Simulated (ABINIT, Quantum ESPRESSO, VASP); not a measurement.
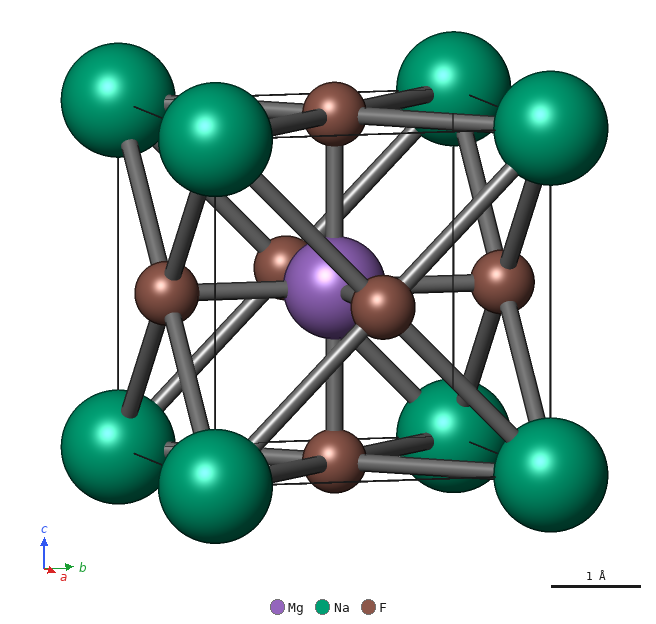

NaMgF3, cubic perovskite, space group Pm-3m (No. 221), a = 3.951 Å, b = 3.951 Å, c = 3.951 Å, α = 90.00°, β = 90.00°, γ = 90.00° (12.33 Å³/atom). View slightly off an axis, drawn as a ball-and-stick model. Atoms at the boundary of the conventional unit cell (the box) are drawn once for each face, edge or corner they touch. The cell is a structure listed in the Materials Project. It needn't be the stable form of this composition.

The cell was scaled uniformly, at fixed shape and fractional positions, in three programs or potential sets. Alike in all runs: functional PBE; k mesh 7 × 7 × 7 on the run's cell of 5 atoms; occupations fermi-dirac, width 0.05 eV; no spin polarisation; no spin-orbit coupling.

Energies from Quantum ESPRESSO (SSSP 1.3 efficiency):

```tsv
volume (Å³/atom)	E − E(lowest point) (meV/atom)
11.594	11.67
11.840	5.14
12.087	1.35
12.334	0.00
12.581	0.86
12.827	3.69
13.074	8.31
```

> Fit a third-order Birch-Murnaghan equation of state to these points.

V0 = 12.36 Å³/atom (a0 = 3.953 Å), B0 = 70.9 GPa and B0′ = 4.4. V0 lies 0.2 % above the volume of the cell as given.

The same fit in all programs:

| program | V0 (Å³/atom) | a0 (Å) | B0 (GPa) | B0′ |
| --- | --- | --- | --- | --- |
| Quantum ESPRESSO (SSSP 1.3 efficiency) | 12.36 | 3.953 | 70.9 | 4.4 |
| VASP (PBE potentials, release 64 Mg, Na_pv, F) | ? | ? | ? | ? |
| ABINIT (JTH PAW PBE v2.0) | 12.42 | 3.960 | 67.5 | 4.1 |

> What does VASP (PBE potentials, release 64 Mg, Na_pv, F) give?

V0 = 12.33 Å³/atom, a0 = 3.951 Å, B0 = 69.9 GPa and B0′ = 4.1. The other rows span 12.36 to 12.42 Å³/atom and 67.5 to 70.9 GPa.

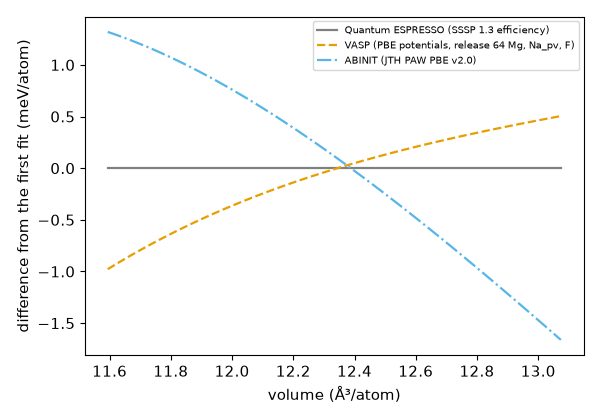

Each fitted curve, counted from its own minimum, less that of Quantum ESPRESSO (SSSP 1.3 efficiency). With one functional throughout, the spread comes from potentials, basis sets and numerical settings; B0′ is uncertain by a few tenths over so narrow a range.

Wall time with 5 atoms in the input: PBE equation of state in Quantum ESPRESSO, 2.8 min on one thread of Arm Neoverse V1. Time covers all that its run computed. The hosts were shared with other jobs. Quantum ESPRESSO was version 7.5.
